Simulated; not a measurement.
System: InGaP₂, space group R3m (No. 160), 4 atoms in the primitive cell.

```cif
data_structure
_symmetry_space_group_name_H-M 'R3m:H'
_symmetry_Int_Tables_number 160
_cell_length_a 4.0547
_cell_length_b 4.0547
_cell_length_c 19.9030
_cell_angle_alpha 90.000
_cell_angle_beta 90.000
_cell_angle_gamma 120.000
_cell_volume 283.38
loop_
_atom_site_label
_atom_site_type_symbol
_atom_site_symmetry_multiplicity
_atom_site_Wyckoff_symbol
_atom_site_fract_x
_atom_site_fract_y
_atom_site_fract_z
_atom_site_occupancy
In1 In 3 a 0.33333 0.66667 0.16691 1
Ga1 Ga 3 a 0.00000 0.00000 0.00022 1
P1 P 3 a 0.33333 0.66667 0.29662 1
P2 P 3 a 0.00000 0.00000 0.11958 1
```

Computed with an electronic-structure code: PBEsol, built-in PAW, spin-orbit coupling, no magnetisation, 8×8×8 k mesh, 420 eV cutoff, Fermi-Dirac smearing of 0.05 eV.

What will the band structure look like? The path is Γ–L–B1|B–Z–Γ–X|Q–F–P1–Z|L–P.

The bands leave a gap. The gap along this path is 0.45 eV and direct: both edges lie at Γ. The top valence band spans 2.0 eV and the lowest conduction band 2.9 eV. The direct gaps are 3.52 eV at L, 1.40 eV at Z and 2.61 eV at P1.

The PAW data sets were made with another functional. LDA, GGA and most meta-GGA functionals understate gaps. The cell comes from a database of computed structures, and whether it is the stable form of this composition wasn't checked. In reduced coordinates of the cell that was run, L is (0.5, 0, 0), B1 is (0.5, 0.187, −0.187), B is (0.813, 0.5, 0.187), Z is (0.5, 0.5, 0.5), X is (0.344, 0, −0.344), Q is (0.656, 0.344, 0), F is (0.5, 0.5, 0), P1 is (0.656, 0.656, 0.187) and P is (0.813, 0.344, 0.344).

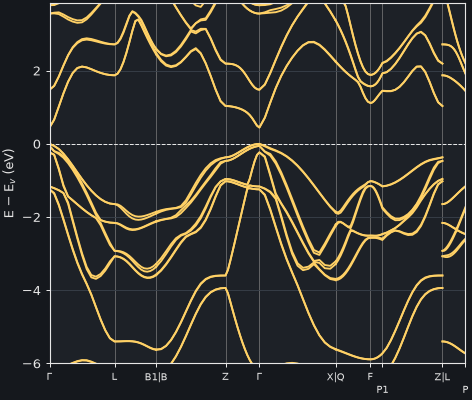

Band structure. Energies are counted from the top of the valence band.

Run time: the PBEsol band structure with spin-orbit coupling behind this (4 atoms in its input) took 68 s (wall time) on 2 threads of AMD EPYC 7R13 (Zen 3), with a peak memory of 0.96 GiB. Launch command: `dft run input.yaml --threads 2 --pin off --max-ram 5632MiB --backend cpu --events-out ev --progress --plain --runs-dir out`. The host was shared with other jobs. The program was a development build.
